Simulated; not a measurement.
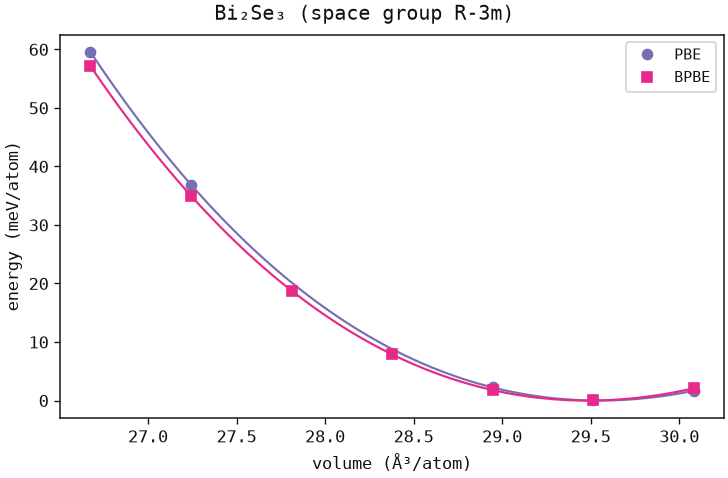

The figure shows the energy against volume, with one curve for each functional, for Bi₂Se₃ (space group R-3m).

Method: plane-wave DFT, no spin polarisation; energies at scaled volumes of the given cell, shape and fractions fixed, counted from the fit's minimum, third-order Birch-Murnaghan fit. All runs: no spin polarisation.

| setting | value |
| --- | --- |
| k mesh | 8×8×8 |
| occupations | Fermi–Dirac |
| smearing width | 0.05 eV |

Settings that differ: PBE: density cutoff 10800 eV, wave cutoff 1800 eV, potentials JTH PAW; BPBE: density cutoff 1680 eV, wave cutoff 420 eV, potentials built-in PAW.

Tabulate the plotted points.

PBE:
```json
{"volume (Å³/atom)": "26.68", "energy (meV/atom)": "59.55"}
{"volume (Å³/atom)": "27.24", "energy (meV/atom)": "36.89"}
{"volume (Å³/atom)": "28.95", "energy (meV/atom)": "2.24"}
{"volume (Å³/atom)": "29.51", "energy (meV/atom)": "0.01"}
{"volume (Å³/atom)": "30.08", "energy (meV/atom)": "1.66"}
```

BPBE:
```json
{"volume (Å³/atom)": "26.68", "energy (meV/atom)": "57.13"}
{"volume (Å³/atom)": "27.24", "energy (meV/atom)": "34.99"}
{"volume (Å³/atom)": "27.81", "energy (meV/atom)": "18.78"}
{"volume (Å³/atom)": "28.38", "energy (meV/atom)": "7.89"}
{"volume (Å³/atom)": "28.95", "energy (meV/atom)": "1.80"}
{"volume (Å³/atom)": "29.51", "energy (meV/atom)": "0.01"}
{"volume (Å³/atom)": "30.08", "energy (meV/atom)": "2.09"}
```

Limits of the calculation: the functional was run on potentials made for another functional (BPBE); spin-orbit coupling left out, heavy elements; the atomic fractions, and in a volume scan the shape, are frozen while scaling, which makes layered, chain and framework solids too stiff.

Wall-clock times with 5 atoms in the input: BPBE single point (7 runs), 5 to 8.6 s each; PBE single point (5 runs), 32 to 39 s each; BPBE equation of state, 45 s; PBE equation of state, 3 min. They ran on 2 threads of Intel Xeon 6975P-C (Granite Rapids). This isn't a like-for-like benchmark. The hosts were shared, and the program was a development build.
